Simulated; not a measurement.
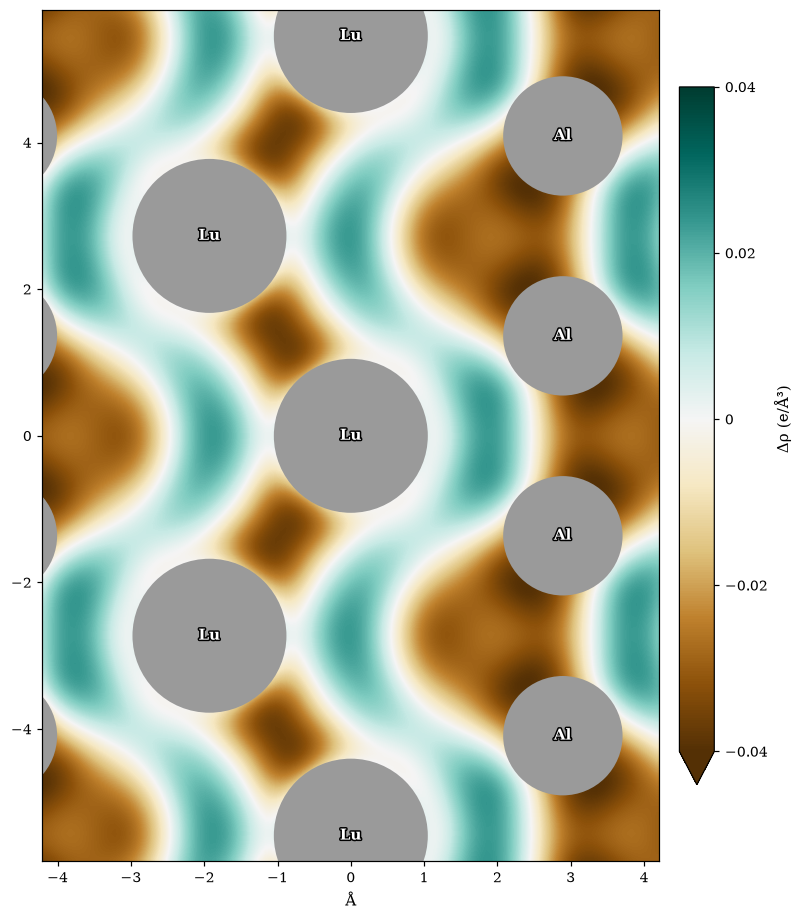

LuAl2. Density of the crystal less the densities of its Al sublattice and of the rest (Lu), each computed alone with the atoms in place (the rest without spin, the Al sublattice without): a map on the (110) plane of the conventional cell, with grey discs over the atomic cores. Cores are masked to 1.0 Å (Lu) and 0.8 Å (Al).

Space group Fd-3m. The cell comes from a database of computed structures, not from a measurement.

Method: DFT r2SCAN, scalar-relativistic, plane waves, PAW.

Core electrons are frozen (PAW), so the fields are smoothed inside the atomic spheres.

Input

```
crystal:
  lattice:
    - [0.0, 3.8561654466, 3.8561654466]
    - [3.8561654466, 0.0, 3.8561654466]
    - [3.8561654466, 3.8561654466, 0.0]
  atoms:
    - { symbol: Lu, position: [0.5, 0.5, 0.5] }
    - { symbol: Lu, position: [0.75, 0.75, 0.75] }
    - { symbol: Al, position: [0.125, 0.125, 0.125] }
    - { symbol: Al, position: [0.625, 0.125, 0.125] }
    - { symbol: Al, position: [0.125, 0.625, 0.125] }
    - { symbol: Al, position: [0.125, 0.125, 0.625] }
basis:
  ecutwfc: 500
  fft_grid_basis: typed
kpoints:
  mp_grid: { grid: [8, 8, 8] }
hamiltonian:
  xc: r2scan
  pseudopotentials: { kind: paw }
scf:
  occupations: { method: gaussian, width: 0.05 }
output:
  forces: true
  stress: true
  eigenvalues: true
  bader: true
  write_density: true
  volumetric_format: npy
  elf: true
```

Run with:

```sh
dft run input.yaml --threads 2 --pin off --max-ram 4096MiB --backend cpu --events-out ev --progress --plain --runs-dir out
```

The picture shows the conventional cell (a = 7.71 Å, b = 7.71 Å, c = 7.71 Å, α = 90.00°, β = 90.00°, γ = 90.00°).

> Which way does charge flow, and where does it go?

Over the whole cell, outside the masked cores, the largest gain, 0.02 e/Å³, lies 1.4 Å from an aluminium nucleus and 2.0 Å from a lutetium one, and the largest loss lies at the edge of the masked core of Al.
About 0.2 e is rearranged for each Al atom.
By Bader's partition Al carries −0.65 e, so it takes electrons from the rest. Among metals such charges hang on how the charge between the atoms is shared out.

> How much energy binds the Al sublattice to the rest, with both frozen?

E(crystal) − E(Al sublattice) − E(rest) is −2.6 eV for each Al atom (negative: bound). The references are the frozen sublattices, not the elements, so this isn't a formation energy. A moment in a sublattice run without spin would make it less negative.

Run times: 3 timed runs behind this (inputs of 2 to 6 atoms) took 19 to 44 s of wall time each, on 2 threads of Arm Neoverse N1. The hosts were shared, and the program was a development build.
